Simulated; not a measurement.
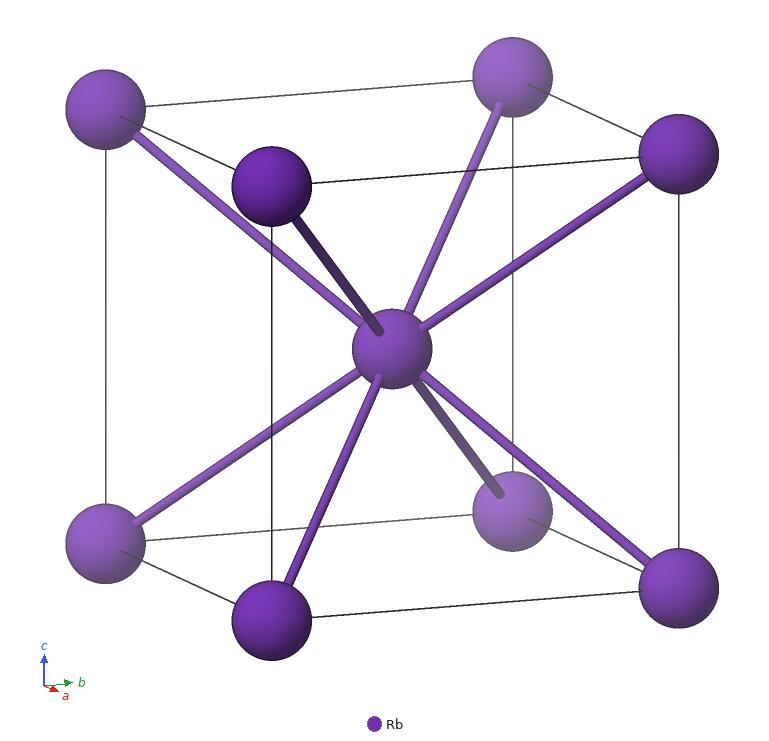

Ball-and-stick representation of a periodic structure, projected slightly off an axis. Lines trace the edges of the drawn cell (a repeat of the simulation cell).

Lattice: a = 5.612 Å, b = 5.612 Å, c = 5.612 Å, α = 90.00°, β = 90.00°, γ = 90.86°.

Q: How many atoms count towards one cell?

A: 2 (rubidium), counting shared atoms by their share.

Q: Does the bonding give isolated units, chains, sheets or a framework?

A: The bonds build a three-dimensional framework.

Q: Which ideal structure underlies this cell?

A: Strictly the space group is Fmmm (No. 69, within 0.01 Å). It is a distorted form of a body-centred cubic structure, space group Im-3m (No. 229) within 0.25 Å: body-centred cubic (W type).

It derives from a measured structure from the Crystallography Open Database. The cell was then strained or its atoms displaced on purpose. A calculation with the program used it as input.

Timing: the run behind this needed 8.8 s of wall time on one thread (processor not recorded). The program was a development build.
